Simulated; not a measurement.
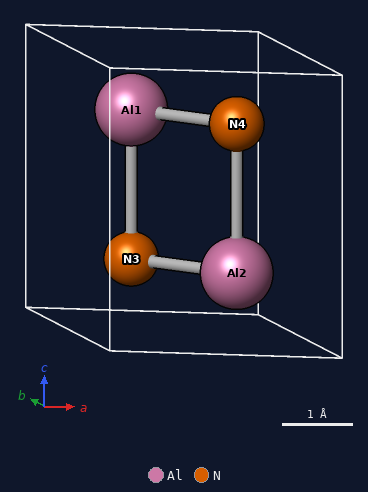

The input geometry (ball-and-stick view of the cell of the calculation, seen slightly off an axis; atoms are numbered from 1 in the order of the input).

# AlN: single-point calculation

- system: AlN (4 atoms in the cell)
- method: DFT, PBE, plane waves, PAW, spin-polarised

The structure derives from a Materials Project entry. Some settings of this run were made unusual or wrong on purpose. Figures and captions count atoms from 1; the log counts them from 0 in places.

Input file
```yaml
crystal:
  lattice:
    - [3.3832931091, 0.0, 0.0]
    - [-1.6916465545, 2.9300177809, 0.0]
    - [0.0, 0.0, 4.1519268389]
  atoms:
    - { symbol: Al, position: [0.33333333, 0.66666667, 0.7588000709] }
    - { symbol: Al, position: [0.66666667, 0.33333333, 0.2411999291] }
    - { symbol: "N", position: [0.33333333, 0.66666667, 0.2317476003] }
    - { symbol: "N", position: [0.66666667, 0.33333333, 0.7682523997] }
basis:
  ecutwfc: 420
kpoints:
  mp_grid: { grid: [9, 9, 6] }
hamiltonian:
  xc: pbe
scf:
  occupations: { method: gaussian, width: 0.02 }
  max_iter: 100
output:
  forces: true
  eigenvalues: true
  stress: true
magnetization:
  spin_polarized: true
  initial_magnetization: 7
```

Machine: 1 thread of an x86-64 CPU, shared host.

Command:
```bash
dft run input.yaml --threads 1 --pin off --max-ram 1331MiB --backend cpu --events-out ev --progress --plain --runs-dir out
```

What the program printed
```
Engine: dft, x86_64-unknown-linux-gnu
Pseudopotentials: kind: paw
Pseudopotential: Al, paw, valence charge 3, recommended cutoff 420 eV (normal), Al.paw
Pseudopotential: N, paw, valence charge 5, recommended cutoff 420 eV (normal), N.paw
Functional definition: PBE
  parameter kappa = 0.804
  parameter beta = 0.06672455060314922
  exchange = pbe_x(kappa = kappa, mu = beta*pi^2/3)
  correlation = pbe_c(beta = beta)
Crystal: 4 atoms, lattice volume = 41.159 Å³
Basis set: ecut = 420 eV, 805 PW (Γ), exchange–correlation on 48×48×60 points (8 copies of the dense FFT grid, shifted against one another)
Bands: 16, of which v1, the nominal top of the filled ones, is band 8 counted from 1 (7 counted from 0)
Symmetry: 12 space group operations
Space group: P-3m1 (ITA 164), of the structure as read, at distance tolerance 3.5e-5 Å
Magnetic group: BNS 164.85 (UNI 1315), of the structure as read, at distance tolerance 3.5e-5 Å
k-points: 62 of 486
Non-local potential: Al, projectors of the file, l = 0: 2, l = 1: 2, l = 2: 1
Non-local potential: N, projectors of the file, l = 0: 2, l = 1: 2, l = 2: 1
PAW form: soft (Blöchl's): semilocal exchange-correlation on the pseudo side does not see the compensation charge
PAW one-centre angular grid: Al, 110 points (default); XC on 64 Gauss nodes
PAW one-centre angular grid: N, 110 points (default); XC on 64 Gauss nodes
Initial density: superposition of atomic densities (chi_scale 0.1, normalization cell, long waves kept (reshape's long-wave potential 0.01 eV rms))
Starting moments: Σ|m| = 7 μB on 4 of 4 sites
Initial wavefunctions: pseudopotential atomic-orbital guess
Functional: x = pbe(κ = 0.804, μ = 0.2195149727645171), c = pbe(β = 0.06672455060314922)
iter 1 solved again at ethr=1.71e-3 eV; its pass at ethr=3.10e-3 eV (dr2=2.74e-1 eV) is discarded
SCF iter   1: F=—  HF=-1820.023825 eV  |F-HF|=—  |Δ(HF+E_count)|=         —  Δρ=3.95e-2 (↑3.95e-2 ↓1.60e-2)  dr2=2.73e-1  dr2_m=2.57e-1  M=7.000 μB ∫|m|=7.000 μB  β_m=1.00  ethr=1.71e-3  ⟨swp⟩=1.0  Hψ=14563  notcnv=0
preconditioner: auto → none  [metal: Δε(μ)=0.002 eV  Ē_g=11.374 eV  σ=0.020 eV  W_gap=0.05  n_scr=8 (ndim 8)  ℏωp=20.1 eV  f_vac=0.000  D(μ)=2.09/eV (n_scr^D=22)  sad-step TF]
SCF iter   2: F=—  HF=-1845.949393 eV  |F-HF|=—  |Δ(HF+E_count)|=         —  Δρ=1.71e-1 (↑9.42e-2 ↓1.71e-1)  dr2=8.43e0  dr2_m=5.75e0  M=0.000 μB ∫|m|=0.396 μB  β_m=0.30  ethr=1.70e-3  ⟨swp⟩=2.9  Hψ=4056  notcnv=0  defer=3
Mixer restart at iter 2: flushing history
SCF iter   3: F=—  HF=-1845.773097 eV  |F-HF|=—  |Δ(HF+E_count)|=   1.76e-1  Δρ=9.46e-2 (↑8.91e-2 ↓9.46e-2)  dr2=7.40e-1  dr2_m=3.01e0  M=0.000 μB ∫|m|=0.272 μB  β_m=0.30  ethr=1.70e-3  ⟨swp⟩=3.3  Hψ=5069  notcnv=0  defer=29
SCF iter   4: F=—  HF=-1846.749132 eV  |F-HF|=—  |Δ(HF+E_count)|=   9.76e-1  Δρ=6.99e-2 (↑6.99e-2 ↓6.06e-2)  dr2=1.74e-1  dr2_m=1.54e0  M=0.000 μB ∫|m|=0.206 μB  β_m=0.30  ethr=1.70e-3  ⟨swp⟩=2.5  Hψ=4061  notcnv=0  defer=342
SCF iter   5: F=—  HF=-1847.305423 eV  |F-HF|=—  |Δ(HF+E_count)|=   5.56e-1  Δρ=4.51e-2 (↑4.42e-2 ↓4.51e-2)  dr2=2.46e-3  dr2_m=7.52e-1  M=0.000 μB ∫|m|=0.156 μB  β_m=0.30  ethr=1.09e-3  ⟨swp⟩=2.5  Hψ=2782  notcnv=0  defer=343
SCF iter   6: F=—  HF=-1847.584767 eV  |F-HF|=—  |Δ(HF+E_count)|=   2.79e-1  Δρ=3.19e-2 (↑3.19e-2 ↓3.19e-2)  dr2=2.52e-4  dr2_m=3.83e-1  M=0.000 μB ∫|m|=0.120 μB  β_m=0.30  ethr=1.54e-5  ⟨swp⟩=2.0  Hψ=3322  notcnv=0  defer=348
SCF iter   7: F=—  HF=-1847.724849 eV  |F-HF|=—  |Δ(HF+E_count)|=   1.40e-1  Δρ=2.29e-2 (↑2.29e-2 ↓2.28e-2)  dr2=1.09e-5  dr2_m=1.96e-1  M=0.000 μB ∫|m|=0.093 μB  β_m=0.30  ethr=1.58e-6  ⟨swp⟩=2.0  Hψ=3272  notcnv=0  defer=348
Mixer restart at iter 7: flushing history
spin-set hold released at iteration 7 (site moments contracting): the magnetisation degrees of freedom join the quasi-Newton model from the next iteration; the mixer history was flushed
SCF iter   8: F=—  HF=-1847.795162 eV  |F-HF|=—  |Δ(HF+E_count)|=   7.03e-2  Δρ=1.64e-2 (↑1.64e-2 ↓1.64e-2)  dr2=2.58e-6  dr2_m=1.01e-1  M=0.000 μB ∫|m|=0.071 μB  β_m=0.65  ethr=6.84e-8  ⟨swp⟩=3.0  Hψ=4546  notcnv=0  defer=348
SCF iter   9: F=—  HF=-1847.867391 eV  |F-HF|=—  |Δ(HF+E_count)|=   7.22e-2  Δρ=6.84e-4 (↑6.84e-4 ↓5.67e-4)  dr2=8.36e-6  dr2_m=1.47e-4  M=0.000 μB ∫|m|=0.010 μB  β_m=0.82  ethr=1.61e-8  ⟨swp⟩=4.4  Hψ=5833  notcnv=0  defer=348
SCF iter  10: F=—  HF=-1847.867595 eV  |F-HF|=—  |Δ(HF+E_count)|=   2.04e-4  Δρ=3.03e-4 (↑1.36e-4 ↓3.03e-4)  dr2=1.48e-5  dr2_m=1.71e-5  M=0.000 μB ∫|m|=0.004 μB  β_m=0.91  ethr=1.61e-8  ⟨swp⟩=2.8  Hψ=3197  notcnv=0  defer=348
SCF iter  11: F=—  HF=-1847.867824 eV  |F-HF|=—  |Δ(HF+E_count)|=   2.30e-4  Δρ=2.34e-4 (↑2.34e-4 ↓1.49e-4)  dr2=5.58e-5  dr2_m=7.23e-7  M=0.000 μB ∫|m|=0.001 μB  β_m=0.91  ethr=1.61e-8  ⟨swp⟩=2.9  Hψ=3212  notcnv=0  defer=348
SCF iter  12: F=—  HF=-1847.867808 eV  |F-HF|=—  |Δ(HF+E_count)|=   1.62e-5  Δρ=1.30e-5 (↑1.12e-5 ↓1.30e-5)  dr2=1.87e-7  dr2_m=3.90e-8  M=0.000 μB ∫|m|=0.000 μB  β_m=0.83  ethr=1.61e-8  ⟨swp⟩=2.7  Hψ=3021  notcnv=0  defer=348
SCF iter  13: F=—  HF=-1847.867808 eV  |F-HF|=—  |Δ(HF+E_count)|=   1.15e-8  Δρ=6.93e-6 (↑6.93e-6 ↓5.11e-6)  dr2=2.08e-8  dr2_m=1.16e-8  M=0.000 μB ∫|m|=0.000 μB  β_m=0.84  ethr=6.25e-10  ⟨swp⟩=9.0  Hψ=10534  notcnv=0
SCF iter  14: F=—  HF=-1847.867808 eV  |F-HF|=—  |Δ(HF+E_count)|=   3.50e-8  Δρ=1.30e-6 (↑1.16e-6 ↓1.30e-6)  dr2=5.90e-10  dr2_m=4.61e-10  M=0.000 μB ∫|m|=0.000 μB  β_m=0.82  ethr=1.30e-10  ⟨swp⟩=3.3  Hψ=5068  notcnv=0
SCF iter  15: F=—  HF=-1847.867808 eV  |F-HF|=—  |Δ(HF+E_count)|=   1.65e-9  Δρ=3.56e-7 (↑3.17e-7 ↓3.56e-7)  dr2=5.97e-11  dr2_m=2.58e-11  M=0.000 μB ∫|m|=0.000 μB  β_m=0.91  ethr=3.69e-12  ⟨swp⟩=2.1  Hψ=3545  notcnv=0
SCF iter  16: F=-1847.867808 eV  HF=-1847.867808 eV  |F-HF|=1.59e-12  |Δ(HF+E_count)|=  9.35e-11  Δρ=4.77e-8 (↑4.77e-8 ↓3.11e-8)  dr2=3.24e-13  dr2_m=4.99e-13  M=0.000 μB ∫|m|=0.000 μB  ethr=1.00e-12  ⟨swp⟩=2.0  Hψ=3489  notcnv=0
SCF 1 converged in 16 iterations: F = -1847.867808 eV  dr2 = 3.24e-13
  greatest PAW one-centre occupation: 0.787 electrons in one spin orbital (limit 2), on the N atom at site 3 (counted from 0), in its partial waves of l = 0
```

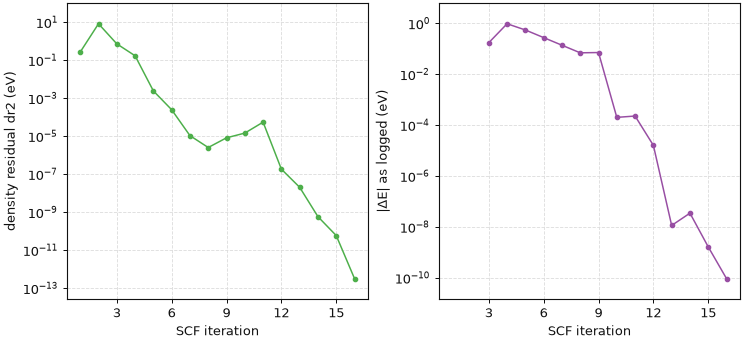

Convergence of the self-consistent field: density residual dr2 and size of the energy change against the SCF iteration. The residual falls unevenly and jumps up by a factor of two or more 3 times on the way down.

```
WARN: the starting moments were not kept: the SCF closed with an absolute magnetisation of 7.9e-7 μB, where they sum to 7 μB in size (4 sites). That is at most 0.1 of that sum. Measured as dr2_m measures the in/out step, that magnetisation stands 9.2e-14 eV from none, at or under the dr2_threshold of 1.0e-7 eV: it is no larger than a step whose dr2_m would equal this threshold. The system may hold no moment; this SCF shows only that its start led to no more than that. To try another start: raise the starting moments (crystal.atoms[].spin, magnetization.per_species, magnetization.initial_magnetization, or on a non-collinear deck that types none of these the spinor_matrix: blocks that start its atoms; where the total moment is fixed, keep their sum and leave initial_magnetization as it is; typed ones take the place of any that the run laid by itself, positive ones on a crystal's lanthanoids without a Hubbard term where scf.initial_density.shell_occupations: [] is typed) or, if the notice of its spin-set hold's release reads "site moments contracting" or "site moments show no strong build", lengthen the hold (scf.mixing.spin_hold: { on: { confirm: 4 } }). Each may lead to a state that holds a moment. A second SCF, from the converged charge density, with the starting moments and any scf.initial_density.shell_occupations laid on it anew, would have followed, and was not run: the deck does not ask for one (magnetization.retry_lost_moments is false, the default). To let it run, set magnetization.retry_lost_moments: true and run the deck again, where that key's refused combinations let it; where memory then withholds it, that run's warning says so.
SCF converged after 16 iterations
Magnetization: 0.0000 μB (8.0000 up, 8.0000 down)
Absolute magnetization: 0.0000 μB (∫|ρ↑−ρ↓|, with the PAW one-centre terms)
Spin contamination: 0.0000 ħ² per cell (⟨S²⟩ above its minimum at these occupations)
Per-site moments (μB) at R_I (Å): [(-1.3983846036266563e-8, 0.8059175000940825), (-1.398384598327268e-8, 0.8059175000940825), (1.4386874381343753e-7, 0.8059175000940825), (1.4386874375422055e-7, 0.8059175000940825)]
Free energy (F): -1847.867808 eV
Harris-Foulkes:  -1847.867808 eV  (|F-HF|=1.59e-12)
Internal energy: -1847.867808 eV  (E = F + TS)
E sigma→0 (E₀):  -1847.867808 eV
Fermi energy:    9.907811 eV
--- Per-component energies (eV) ---
  E_band       = 35.568658
  E_kinetic    = 318.150875
  E_local      = -447.154065  (includes V_loc(G=0)·N_el)
  E_nonlocal   = 108.964232
  E_hartree    = 158.612982
  E_xc         = -203.618329
  E_vxc        = -216.019012  (∫ρ·V_xc dr)
  E_paw        = -1189.356272  (= ΣΔE_a)
  E_vpaw       = -45.599540  (= ΣTr[D̂ρ^β])
  E_aug_tail   = 0.000197  (compensation charges beyond the density's cutoff)
  E_ewald      = -593.467428
  E_smearing   = -0.000000  (= −TS)
  E_closure    = -0.000000  (closes the sum)
  Σ components = -1847.867808   (vs F -1847.867808, Δ=0.00e0)
--- Forces (eV/Å), atoms counted from 1 ---
  atom   1  Al     0.00000000    -0.00000000    -0.52311432
  atom   2  Al    -0.00000000     0.00000000     0.52311432
  atom   3  N     -0.00000000     0.00000000     1.67463929
  atom   4  N      0.00000000    -0.00000000    -1.67463929
  max |Σ_I F_I| component: 1.39e-17 eV/Å
--- Stress (GPa, compression-positive) ---
       -8.114523       0.000000       0.000000
        0.000000      -8.114523      -0.000000
        0.000000      -0.000000       1.543610
  P = ⅓ Tr σ = -4.8951 GPa (-48.951 kbar)
--- Band table (eV; the first three rows and the last of 124) ---
  k-point 0 ↑: bands = ["-7.9943", "-4.3455", "1.9978", "5.2771", "5.2771", "7.0944", "7.0944", "8.2883", "11.5273", "12.7516", "16.5001", "16.5001", "19.5218", "19.5218", "19.5227", "20.2926"]
  k-point 1 ↑: bands = ["-7.8308", "-4.7136", "2.4300", "5.3797", "5.3797", "6.9741", "6.9741", "7.6224", "12.0687", "13.1197", "16.2968", "16.2968", "18.8466", "18.8466", "19.1467", "21.0980"]
  k-point 2 ↑: bands = ["-7.3693", "-5.5303", "3.4769", "5.6578", "5.6578", "6.2994", "6.6566", "6.6566", "13.0774", "13.9053", "16.2022", "16.2022", "17.6419", "17.6419", "18.3971", "20.7078"]
  k-point 61 ↓: bands = ["-5.3713", "-5.3713", "1.8350", "1.8350", "3.3240", "4.0260", "7.8429", "7.8429", "15.1201", "15.5571", "16.2860", "16.2860", "19.6684", "19.6684", "21.0088", "21.0088"]
```

Outcome

- outcome: converged
- space group (tolerance 0.01 Å): P-3m1 (164)
- electrons treated: 16
- free energy: −1847.8678 eV
- Fermi energy: 9.908 eV
- gap on the k-point mesh: 3.24 eV
- net moment of the cell: 0.00 μB
- integrated absolute moment: 0.00 μB
- pressure: −4.90 GPa
- largest force (length of the vector): 1.675 eV/Å
- wall time: 15 s
- peak memory: 0.35 GiB

The input was spoiled on purpose: an impossible spin (`magnetization`). It hardly changed the energy here: the run converged to that of the sound run within 1 meV per atom. Warnings of the run: some starting moments were not kept.
